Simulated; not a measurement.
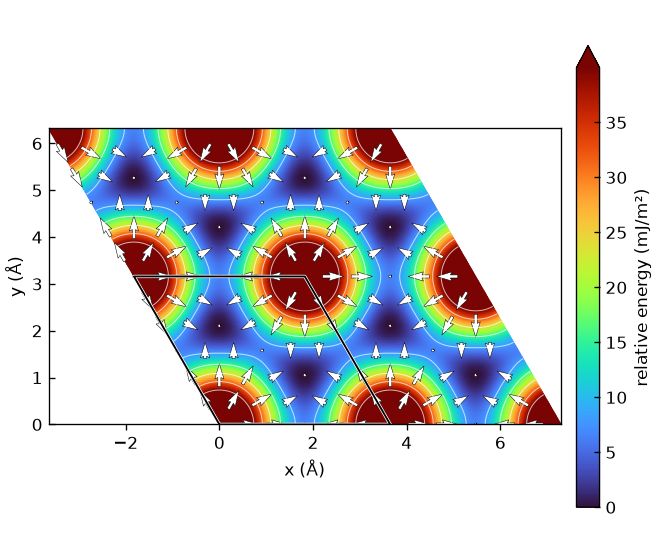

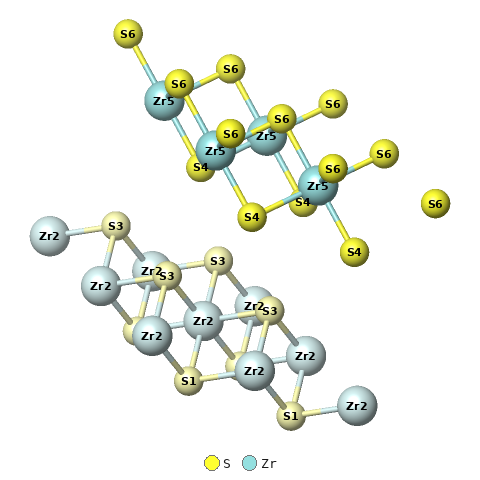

Energy landscape of a bilayer of two ZrS₂ sheets (1T type), the upper one turned by 180 degrees about the normal (6 atoms in the cell). The upper layer of a bilayer is slid over the lower one; relaxed at each slide: nothing; the origin of the map has S4 above S3; the distance between the facing planes is held at 3.29 Å. Places are given modulo a cell vector. The map is drawn in real space over the plane of the slide. The scan uses a 6 × 6 grid; 7 points were computed and 29 follow by symmetry. Energies are in mJ/m², from the lowest grid point. At a held distance the lowest stacking need not be the one that binds best once the distance relaxes. These are results of an electronic-structure code, DFT PBE+D3(BJ), scalar-relativistic, plane waves, PAW, not measurements. Settings: cutoff 420 eV, k-mesh 9×9×1, gaussian smearing 0.05 eV, no spin polarisation.

Drawn: a smooth colour map with a few white contour lines, arrows along the force (downhill), their lengths compressed, the outline of one cell of the 2 × 2 shown, one colour for all values above the top of the scale. Between grid points the surface is interpolated. The second picture is the structure at the lowest point; the lower layer is drawn fainter.

### What does the map say about the system?

The lowest grid point is at (2/6, 4/6) of the cell vectors; the map holds 2 wells of about this depth. No other kind of well shows on this grid. The highest grid point, (0/6, 0/6) of the cell vectors, lies 58.0 mJ/m² above the lowest. On the interpolated surface the easiest way out of the lowest well to a well of about the same depth near (4/6, 2/6) of the cell vectors passes a barrier of about 6.4 mJ/m². Facing atoms of the upper layer at the lowest point: S above S of a deeper plane, the Zr behind them above S; at the highest: S above S, the Zr behind them above Zr.

Grid values (mJ/m²):

| second ↓, first → | 0/6 | 1/6 | 2/6 | 3/6 | 4/6 | 5/6 |
| --- | --- | --- | --- | --- | --- | --- |
| 5/6 | 45.2 | 25.8 | 6.4 | 6.4 | 25.8 | 45.2 |
| 4/6 | 19.3 | 6.4 | 0.0 | 6.4 | 19.3 | 25.8 |
| 3/6 | 6.4 | 6.4 | 6.4 | 6.4 | 6.4 | 6.4 |
| 2/6 | 19.3 | 25.8 | 19.3 | 6.4 | 0.0 | 6.4 |
| 1/6 | 45.2 | 45.2 | 25.8 | 6.4 | 6.4 | 25.8 |
| 0/6 | 58.0 | 45.2 | 19.3 | 6.4 | 19.3 | 45.2 |

The input of one point:

```yaml
crystal:
  lattice:
    - [3.6488385572, 0.0, 0.0]
    - [-1.8244192786, 3.1599868848, 0.0]
    - [0.0, 0.0, 23.3343004398]
  atoms:
    - { symbol: S, position: [0.6666666667, 0.3333333333, 0.1928491498] }
    - { symbol: Zr, position: [0.0, 0.0, 0.2553569208] }
    - { symbol: S, position: [0.3333333333, 0.6666666667, 0.3178646919] }
    - { symbol: S, position: [0.6666666667, 1.3333333333, 0.4588588481] }
    - { symbol: Zr, position: [1.3333333333, 1.6666666667, 0.5213666191] }
    - { symbol: S, position: [1.0, 1.0, 0.5838743902] }
basis:
  ecutwfc: 420
kpoints:
  mp_grid: { grid: [9, 9, 1] }
hamiltonian:
  xc: pbe
  pseudopotentials: { kind: paw, paw: { folder: soft_1 } }
  dispersion: d3bj
scf:
  occupations: { method: gaussian, width: 0.05 }
output:
  forces: true
  eigenvalues: true
efield:
  axis: 3
  dipole_correction: true
  ramp_width: 0.04
```

Each point was launched as `dft run input.yaml --threads 1 --pin off --max-ram 3072MiB --backend cpu --events-out ev --progress --plain --runs-dir out`. The whole map (7 points run) took 3 min on 1 thread of Arm Neoverse V1, with other jobs on the host.
